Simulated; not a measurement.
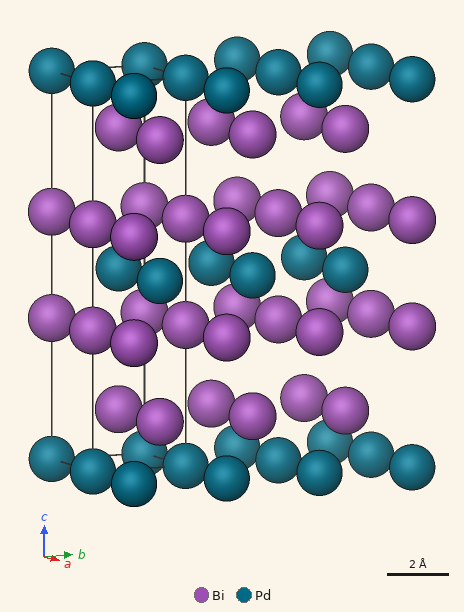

The starting point is a symmetric starting cell of Bi2Pd. A spheres-only model of the conventional cell (2 times the calculation's cell), repeated 2 × 3 × 1 with one cell outlined, seen slightly off an axis. Lengths and directions refer to the drawn axes.

All numbers below come from DFT PBE, scalar-relativistic, plane waves, PAW. Set-up: plane-wave cutoff 420 eV; k-point mesh 18 × 18 × 18; occupations gaussian; smearing width 0.1 eV; no spin polarisation.

Now this is done to it. The cell is strained by −3.2 % along c and −0.2 % across it (volume −3.6 %) and the Bi atoms are displaced by 0.30 Å relative to the cell: Bi2 0.30 Å along −c. No relaxation follows. The starting cell wasn't computed here and needn't be at equilibrium, so pressure and forces aren't due to the change alone.

Input
```yaml
crystal:
  lattice:
    - [-1.6778061, 1.6778061, 6.28442115]
    - [1.6778061, -1.6778061, 6.28442115]
    - [1.6778061, 1.6778061, -6.28442115]
  atoms:
    - { symbol: Bi, position: [0.3865836261, 0.3865836261, 0.0] }
    - { symbol: Bi, position: [0.6134163739, 0.6134163739, 0.0] }
    - { symbol: Pd, position: [0.0, 0.0, 0.0] }
basis:
  ecutwfc: 420
kpoints:
  mp_grid: { grid: [18, 18, 18] }
hamiltonian:
  xc: pbe
scf:
  occupations: { method: gaussian, width: 0.1 }
output:
  forces: true
  stress: true
  eigenvalues: true
```

### Predict the response.

Near-neighbour distances before and after: Bi–Bi 3.557 → 2.851 Å, Bi–Pd 2.969 → 2.768 Å, Bi–Bi 3.362 → 3.356 Å. New contacts form: Bi1–Bi2 (3.56 → 2.85 Å). The space group stays I4/mmm (No. 139). The pressure is 22.9 GPa (not all of it need come from the change, since the unchanged cell can be under pressure at this level too). The principal stresses (compression positive) are 26.1 GPa along c and 21.3 GPa across it. The largest forces, 4.1 eV/Å, act on Bi1 and Bi2; on Bi1 it points along −c. The forces point straight back along the displacements (cosine −1.00).

Drawn alike, the variant:

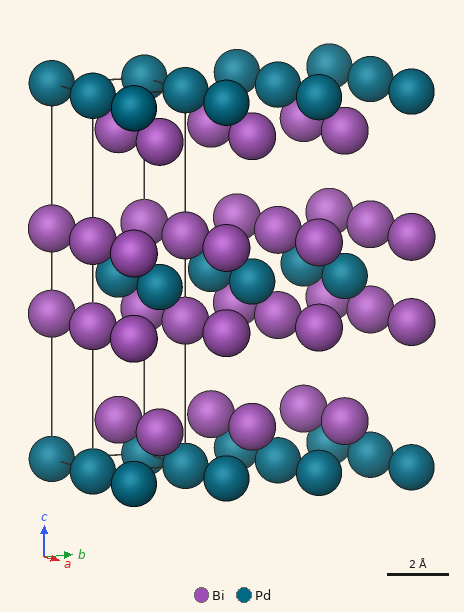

Cost: the PBE single point behind this (3 atoms in its input) needed 85 s of wall time on one thread (processor not recorded). The program was a development build.
